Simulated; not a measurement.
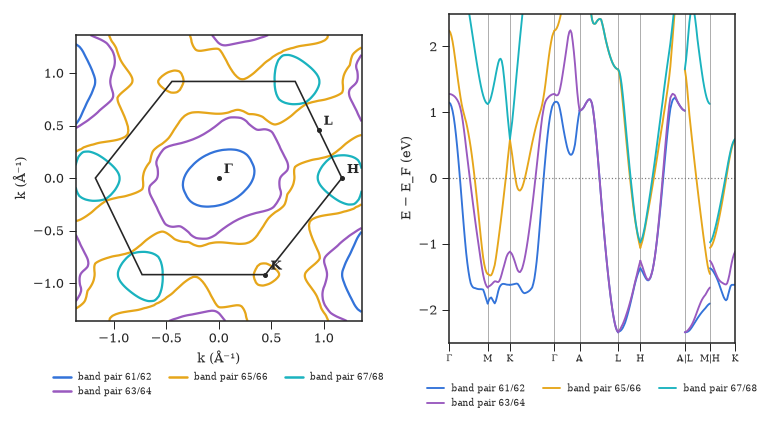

SnPt (space group P6_3/mmc, No. 194): cut through the Fermi surface in the plane through Γ, H and L, and the bands that cross the Fermi level.

Computed with DFT PBEsol, spin-orbit coupling, plane waves, PAW; levels and slopes on a dense k mesh at the converged density. Non-magnetic. With an inversion centre and no moment every band is doubly degenerate; a pair is shown and named once. Mesh 18×18×12, interpolated with the band slopes. Unrelaxed database geometry.

> For each band, read its level at the labelled points (eV from the Fermi level).

```tsv
band	Γ	A	K	H	M	L
band pair 61/62	+1.15	+1.02	−1.62	−1.37	−1.91	−2.34
band pair 63/64	+1.28	+1.02	−1.12	−1.26	−1.66	−2.34
band pair 65/66	+2.24	above	+0.58	−1.06	−1.46	+1.65
band pair 67/68	above	above	+0.59	−0.98	+1.13	+1.65
```

Negative values are filled states; "above" and "below" lie outside the plotted window.

Cost: the run behind this (4 atoms in its input) took 9.3 min (wall time) on one thread of Arm Neoverse V2, with a peak memory of 1.5 GiB. The host was shared with other jobs. The program was a development build.
